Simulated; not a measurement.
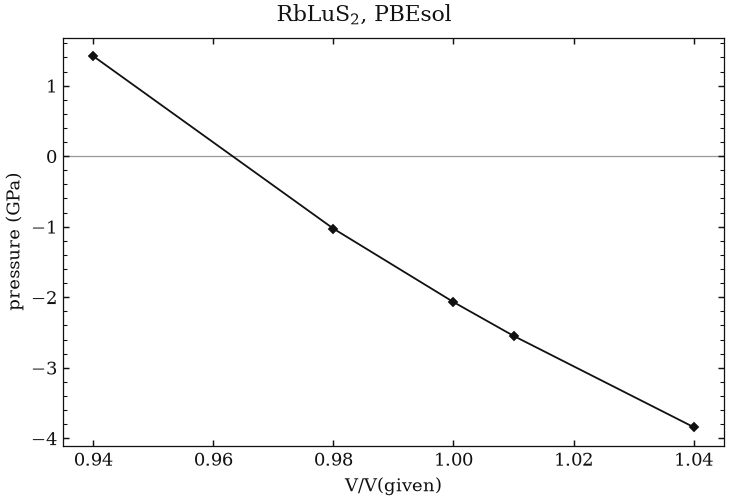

The plot gives the computed pressure against V/V(given) for RbLuS₂, space group R-3m (No. 166).

Structure:
```xyz
4
Lattice="1.9955 1.1521 7.6127 -1.9955 1.1521 7.6127 0.0000 -2.3042 7.6127" Properties=species:S:1:pos:R:3 pbc="T T T"
Rb    0.0000    0.0000    0.0000
Lu    0.0000    0.0000   11.4190
S     0.0000    0.0000    5.2596
S     0.0000    0.0000   17.5784
```

Calculation: periodic Kohn-Sham DFT of a crystal at fixed atoms, scaled to the stated factor times the given cell; pressure positive in compression. Level: PBEsol.

- method: all-electron PAW
- relativity: scalar
- k mesh: 9×9×9
- occupations: Fermi–Dirac
- smearing width: 0.01 eV
- nucleus: Gaussian

V(given) is 26.25 Å³/atom.

From this curve and the settings, what does the calculation give for the largest field gradient Vzz at the same points?

The largest field gradient Vzz rises from −7.193 1e21 V/m² at V/V(given) 0.94 to −6.425 1e21 V/m² at 1.04.

```
V/V(given)  largest field gradient Vzz (1e21 V/m²)
      0.94                                  -7.193
      0.98                                  -6.866
      1.00                                  -6.711
      1.01                                  -6.636
      1.04                                  -6.425
```

Limits of the calculation: field gradient without spin-orbit coupling on heavy atoms; no spin-orbit coupling on heavy atoms; the atomic fractions, and in a volume scan the shape, are frozen while scaling, which makes layered, chain and framework solids too stiff.

Cost: 5 timed runs behind this (inputs of 4 atoms) took 42 to 72 s of wall time each (median 47 s), on one thread of Arm Neoverse V2. Launch command: `dft run input.yaml --threads 1 --pin off --max-ram 4096MiB --backend cpu --events-out ev --progress --plain --runs-dir out`. The hosts were shared, and the program was a development build.
